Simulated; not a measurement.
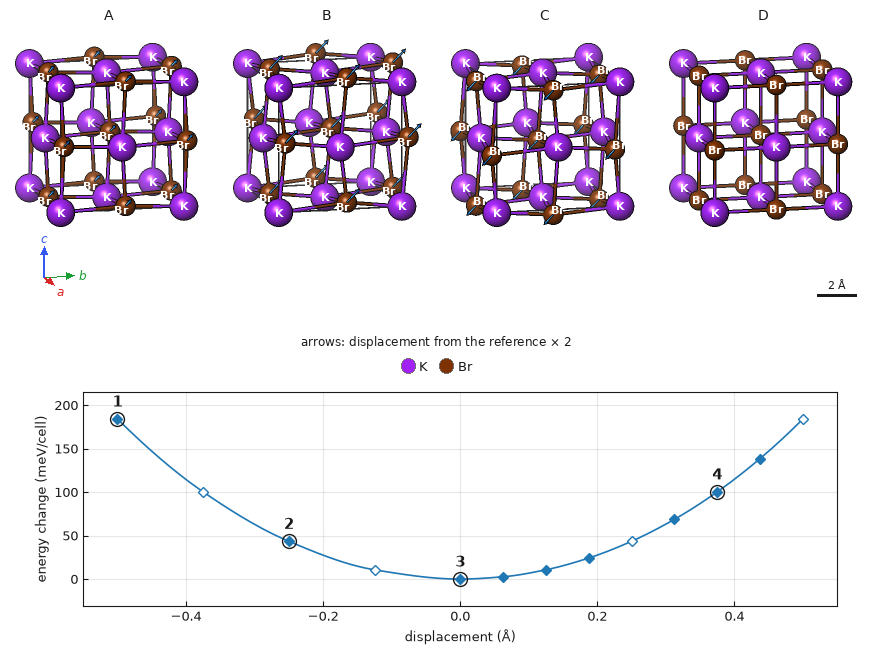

Energy scan for crystalline KBr (Fm-3m), in which the whole Br sublattice is shifted rigidly, towards the nearest copy of atom 2 (Br) at 4.656 Å, all else fixed. The frames are shuffled; the numbered points of the plot belong to them. Hollow markers are points alike by symmetry, not computed again. The picture is a ball-and-stick view of the conventional cell (4 times the calculation's cell), seen slightly off an axis. Blue arrows: displacements from the reference. Lengths and directions refer to the drawn axes.

All numbers below come from an electronic-structure code, DFT r2SCAN, scalar-relativistic, plane waves, PAW. Set-up: plane-wave cutoff 500 eV; k-point mesh 6 × 6 × 6; occupations gaussian; smearing width 0.05 eV; no spin polarisation. Energies (free energies at the smearing named) are counted from the cell as listed in its source, which wasn't relaxed.

Match the frames to the points.

Point 1 is frame B (the displacement −0.50 Å, 184.2 meV/cell); 2 is frame A (the displacement −0.25 Å, 43.5 meV/cell); 3 is frame D (the displacement 0.00 Å, 0.0 meV/cell); 4 is frame C (the displacement 0.375 Å, 100.3 meV/cell). Of the computed points the lowest is at the displacement 0.00 Å, 0.0 meV/cell. The curvature at zero is about 1.4 eV/Å² per cell. The well is symmetric. At the highest point the shortest interatomic distance is 2.96 Å, against 3.29 Å in the reference. The distortion takes the space group from Fm-3m to Imm2.

Time and hardware: 7 of the runs behind this (r2SCAN single point; inputs of 2 atoms) took 6.9 to 11 s of wall time each (median 11 s), on one thread of Arm Neoverse N1 or Arm Neoverse V1. Launch command of the longest: `dft run input.yaml --threads 1 --pin off --max-ram 2560MiB --backend cpu --events-out ev --progress --plain --runs-dir out`. The hosts were shared, so the times are rough. The program was a development build.
